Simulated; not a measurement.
SiGe

Input

```
crystal:
  lattice:
    - [3.904377643, 0.0, 0.1024899131]
    - [-1.9521888215, 3.3812902248, -0.0512449566]
    - [0.1694090913, 0.0, 6.4536796672]
  atoms:
    - { symbol: Si, position: [0.6666666667, 0.3333333333, 0.8744661518] }
    - { symbol: Si, position: [0.3333333333, 0.6666666667, 0.3744661518] }
    - { symbol: Ge, position: [0.6666666667, 0.3333333333, 0.5005328482] }
    - { symbol: Ge, position: [0.3333333333, 0.6666666667, 0.0005328482] }
basis:
  ecutwfc: 500
kpoints:
  mp_grid: { grid: [12, 12, 4] }
hamiltonian:
  xc: r2scan
scf:
  occupations: { method: gaussian, width: 0.05 }
output:
  forces: true
  stress: true
  eigenvalues: true
  write_density: true
  write_potential: true
  elf: true
  volumetric_format: npy
```

Run with:

```sh
dft run input.yaml --threads 1 --pin off --max-ram 2560MiB --backend cpu --events-out ev --progress --plain --runs-dir out
```

Below, planes, directions and counts refer to the conventional cell (a = 3.91 Å, b = 6.76 Å, c = 6.46 Å, α = 90.00°, β = 93.01°, γ = 90.00°).

Space group Cc; a structure from a database of computed crystals, not necessarily the ambient phase; changed on purpose from its base cell (strain +0.0525 x Voigt [0, 0, 0, 0, 1, 0], atoms carried along); not relaxed (largest force 0.3 eV/Å).

Method: DFT r2SCAN, scalar-relativistic, plane waves, PAW.

In a PAW calculation such maps are meaningful between the atoms, not at the nuclei.

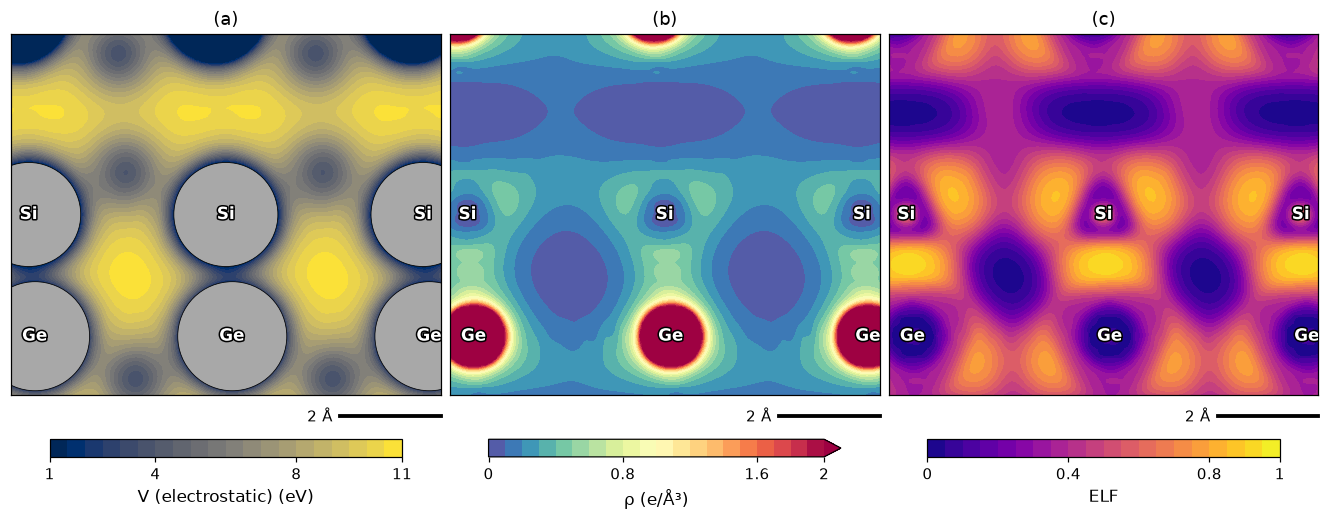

Figure 1. (a) electrostatic potential (local pseudopotential plus Hartree) felt by an electron; (b) valence charge density (pseudo); (c) ELF on the (010) plane of the conventional cell. Grey discs cover the atomic cores in the potential map.

Question: What do the fields say about this system?

Answer: The plane passes through Si and Ge nuclei. Si–Ge (2.41 Å): ρ at the midpoint is about 0.56 e/Å³, with its minimum of 0.5 e/Å³ about 0.9 Å from Si; the ELF peaks at about 0.95 between the atoms, as expected for a covalent bond. Between the atoms the lowest density in this plane is 0.005 e/Å³. Outside the cores the potential energy rises away from the atoms and is highest about 2.2 Å from the nearest atoms; its zero is arbitrary.

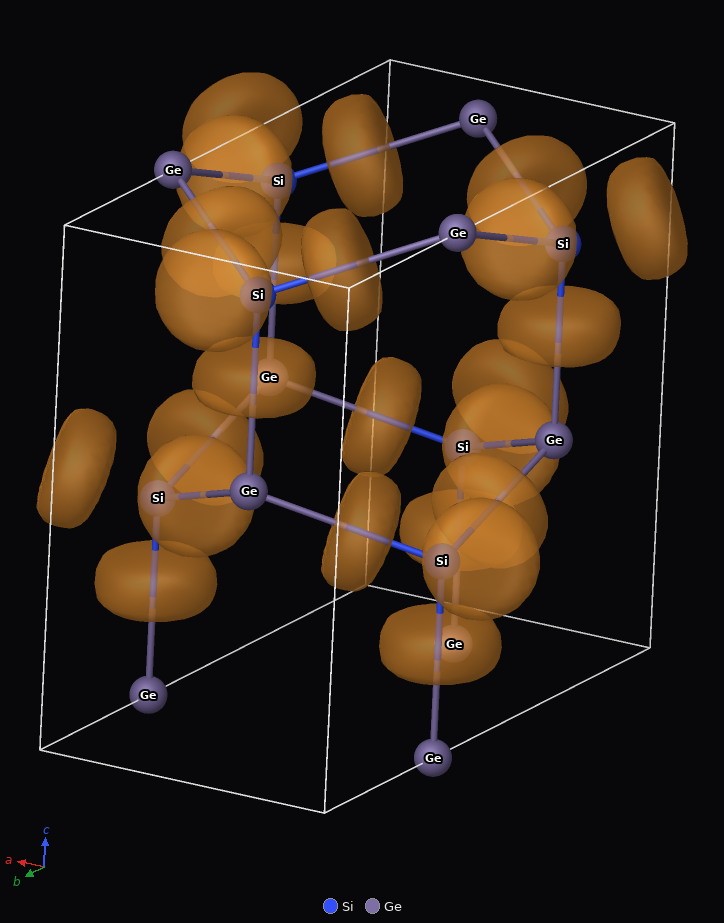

Figure 2. Isosurface of the electron localisation function at 0.75 (orange), seen at an oblique angle. Only the valence region is drawn (cores and ρ < 0.01 e/Å³ removed). Sticks mark near contacts.

Question: Describe the localisation domains.

Answer: The surface consists of 16 regions between bonded Ge–Si atoms (shared pairs), counted in one cell of 8 atoms. Any copies at cell faces, edges or corners count once. Profiles from the grid: Si–Ge (2.36 Å): the ELF peaks at about 0.95 between the atoms, as expected for a shared electron pair.

Question: Does the calculation give a band gap?

Answer: It is gapped, with a Kohn–Sham gap of 0.58 eV on the k-point mesh (the band edges may lie off the mesh, which would make the gap smaller).

Run time: the r2SCAN single point behind this (4 atoms in its input) took 2 min (wall time) on one thread of Intel Xeon at 2.5 GHz (Skylake/Cascade Lake), with a peak memory of 0.69 GiB. The host was shared, so the time is rough. The program was a development build.
